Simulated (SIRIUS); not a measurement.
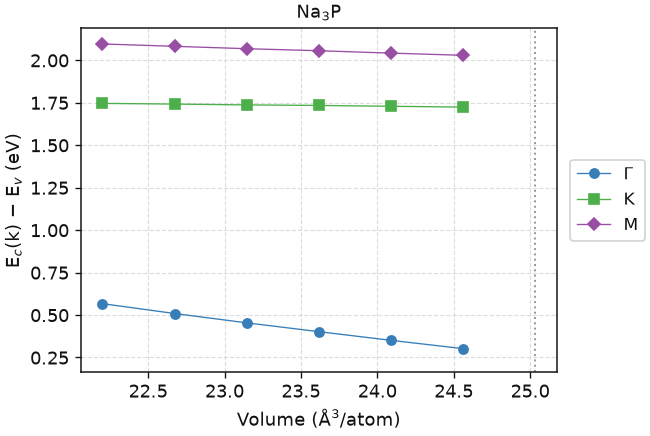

Lowest conduction level at each named k point, counted from the valence-band top at Γ. One run is left out (dotted line).

System: Na$_{3}$P, space group P6_3/mmc (No. 194), 8 atoms in the cell. The cell is scaled at fixed shape and fractional positions. At 23.62 Å³/atom, a = 4.980 Å, c = 8.797 Å (hexagonal axes). Computed with SIRIUS 7.12.0: PBEsol, all-electron FP-LAPW, no spin polarisation, no spin-orbit coupling, 6×6×3 k mesh, Fermi-Dirac smearing of 0.05 eV.

| volume | Γ (eV) | K (eV) | M (eV) |
| --- | --- | --- | --- |
| 22.20 Å³/atom | 0.57 | 1.75 | 2.10 |
| 22.67 Å³/atom | 0.51 | 1.74 | 2.08 |
| 23.15 Å³/atom | 0.45 | 1.74 | 2.07 |
| 23.62 Å³/atom | 0.40 | 1.73 | 2.06 |
| 24.09 Å³/atom | 0.35 | 1.73 | 2.04 |
| 24.56 Å³/atom | 0.30 | 1.72 | 2.03 |

> Estimate the values at 25.03 Å³/atom.

Fits through the other points against the logarithm of the volume give 0.25 eV at Γ, 1.72 eV at K and 2.02 eV at M (straight lines). The run itself gives 0.26, 1.72 and 2.02 eV, within 0.01 eV of the estimates.

> What are the deformation potentials dE/d ln V?

Straight lines against ln V have slopes of −2.6 eV at Γ, −0.2 eV at K and −0.7 eV at M.

> Which of these conduction levels is lowest, and does that change?

The lowest is the one at Γ, over the whole range, so among these points the gap stays direct.

LDA, GGA and most meta-GGA functionals understate gaps.

Timing: 7 timed runs behind this (PBEsol equation of state; inputs of 8 atoms) took 3 to 3.4 min of wall time each (median 3.3 min), on 2 threads of Arm Neoverse V2. The hosts were shared, so the times are rough.
